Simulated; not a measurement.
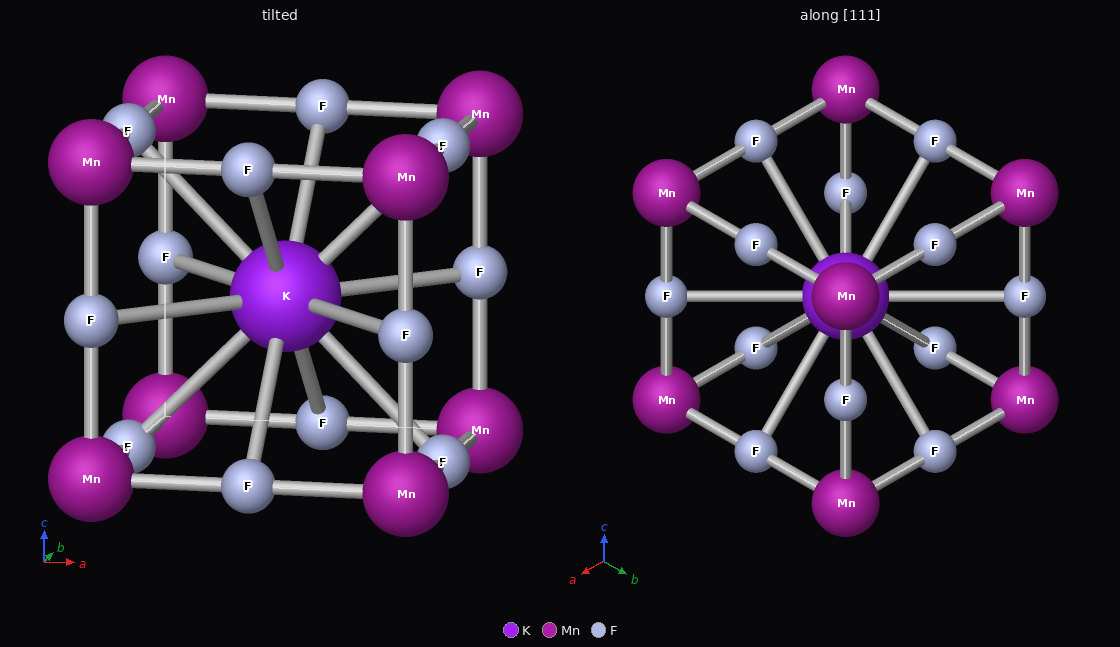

Shown here is a ball-and-stick view of the crystal, taken slightly off an axis and along [111]. The parallelepiped is the conventional unit cell.

Summary of the structure:

The compound is KMnF$_{3}$. It takes space group Pm-3m (No. 221) on a primitive cubic lattice. Its structure type: cubic perovskite. The cell holds 5 atoms (1 K, 1 Mn, 3 F), Z = 1. Each K atom is coordinated by twelve F in a cuboctahedral arrangement. Mn bonds to six F in an octahedral arrangement. F is linked to four K and two Mn in a distorted octahedral arrangement. The bonds build a three-dimensional framework.

It derives from a measured structure from the Crystallography Open Database. The cell was then strained or its atoms displaced on purpose. It was run through an electronic-structure code as a DFT input.

Cost: the PBE single point behind this (5 atoms in its input) took 8 s of wall time on one thread of Intel Xeon 6975P-C (Granite Rapids). The host was shared with other jobs. The program was a development build.
